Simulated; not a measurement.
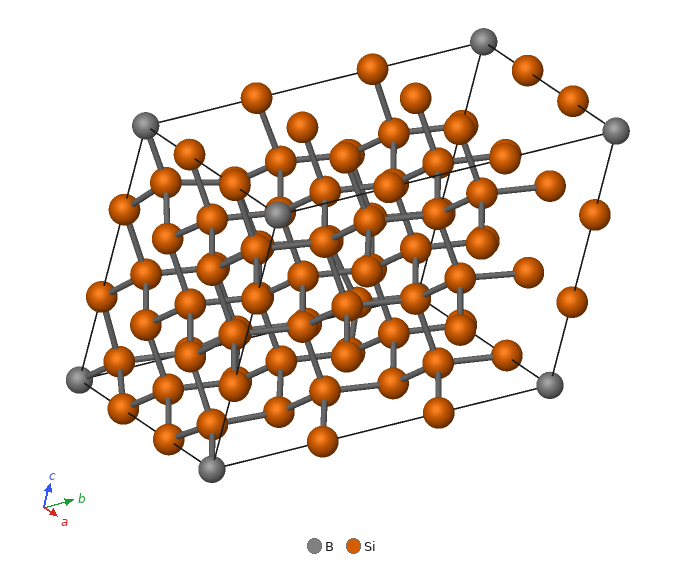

Shown here is a ball-and-stick view of the crystal, taken slightly off an axis. The outline marks the simulation cell. Cell: a = 11.520 Å, b = 11.520 Å, c = 11.520 Å, α = 60.00°, β = 60.00°, γ = 60.00°.

- It has the composition Si₅₃B.
- It belongs to space group F-43m (No. 216) and has a face-centred cubic lattice.
- Counting shared atoms by their share gives 53 Si, 1 B, or 54 atoms.
- Each B has four Si in a tetrahedral arrangement at about 2.1 Å.
- Coordination numbers (contacts within bonding distance): Si 4.
- The bonds build a three-dimensional framework.

Its origin is a measured structure from the Crystallography Open Database, repeated into a supercell with a point defect put in. The atoms were relaxed in a fixed cell with DFT, PBE, plane-wave PAW, scalar-relativistic, frozen cores.

Time and hardware: the run behind this (54 atoms in its input) needed 2.3 min (wall time) on 4 threads of Intel Xeon 6975P-C (Granite Rapids), with a peak memory of 4.1 GiB. The host was shared, so the time is rough. The program was a development build.
